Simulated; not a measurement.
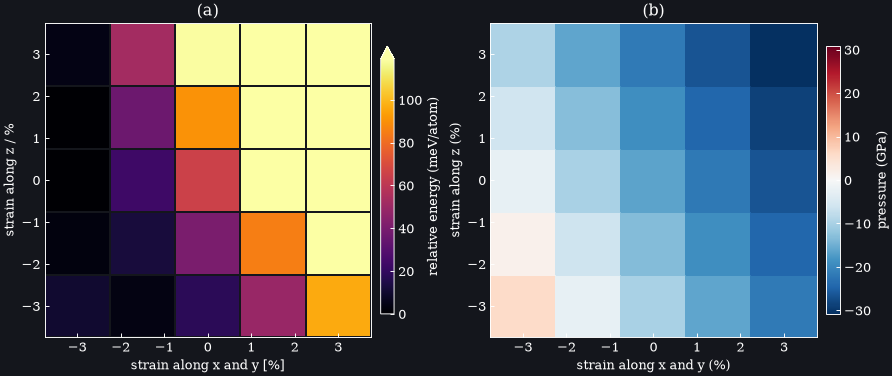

Mo (Fm-3m, No. 225; 1 atom in the cell). 
- The cell is strained homogeneously, by one strain along x and y and another along z, with fractional coordinates fixed (x, y and z along the cube axes).
- The first coordinate is: strain along x and y; the second: strain along z.
- Grid: 5 × 5 points.
- Energies are in meV/atom, from the lowest grid point.
- The reference cell is the one listed in the database, not relaxed at this level.
- Method: DFT LDA, scalar-relativistic, plane waves, PAW. Settings: cutoff 420 eV, k-mesh 20×20×20, gaussian smearing 0.15 eV, no spin polarisation.

Panel (a) is the energy and panel (b) the computed pressure on the same grid.

The picture shows one coloured cell a grid point, one colour for all values above the top of the scale.

**How does the pressure vary over the map, and what is it at the lowest grid point?**

It runs from −30.8 GPa at strain along x and y = 3.0 %, strain along z = 3.0 % to 5.8 GPa at strain along x and y = −3.0 %, strain along z = −3.0 %. At the lowest grid point, strain along x and y = −3.0 %, strain along z = 0.0 %, it is −2.5 GPa. That point lies on the edge of the scan.

```
strain along z ↓, strain along x and y →  −3.0   −1.5    0.0    1.5    3.0
                                     3.0  −9.6  −16.2  −21.9  −26.7  −30.8
                                     1.5  −6.2  −13.2  −19.3  −24.4  −28.8
                                     0.0  −2.5   −9.9  −16.4  −21.9  −26.7
                                    −1.5   1.5   −6.4  −13.3  −19.2  −24.4
                                    −3.0   5.8   −2.6   −9.9  −16.3  −21.8
```
